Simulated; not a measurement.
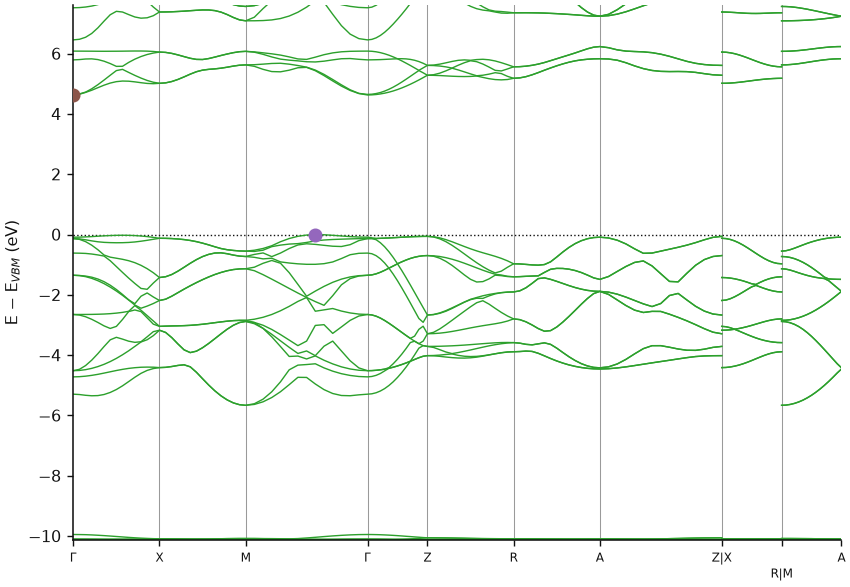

Band structure of HfO2, space group P4_2/nmc (No. 137), 6 atoms in the cell (a = 3.594 Å, c = 5.172 Å (tetragonal axes)). Level of theory: PBE, built-in PAW, no spin polarisation, no spin-orbit coupling, 6×6×5 k mesh, 420 eV cutoff. Energies are counted from the top of the valence band.

The bands leave a gap. The gap along this path is 4.63 eV and indirect, from the valence-band top between M and Γ to the conduction-band bottom at Γ; the smallest direct gap is 4.72 eV, at Γ. At Z the top valence band lies only 0.06 eV lower. The top valence band spans 1.0 eV and the lowest conduction band 1.2 eV. The direct gaps are 4.72 eV at Γ, 5.92 eV at A and 5.34 eV at Z.

Spin-orbit coupling is left out, which matters for Hf. The cell is under a strain of +1 % (biaxial). LDA, GGA and most meta-GGA functionals understate gaps. The cell is at 4 GPa in this functional. Most measured crystals of this composition in the Crystallography Open Database have another space group (No. 14).

A run of the PBE band structure behind this (6 atoms in its input) needed 6.9 s of wall time on 2 threads of Intel Xeon Platinum 8581C (Emerald Rapids), with a peak memory of 0.57 GiB. The host was shared, so the time is rough. The program was a development build.
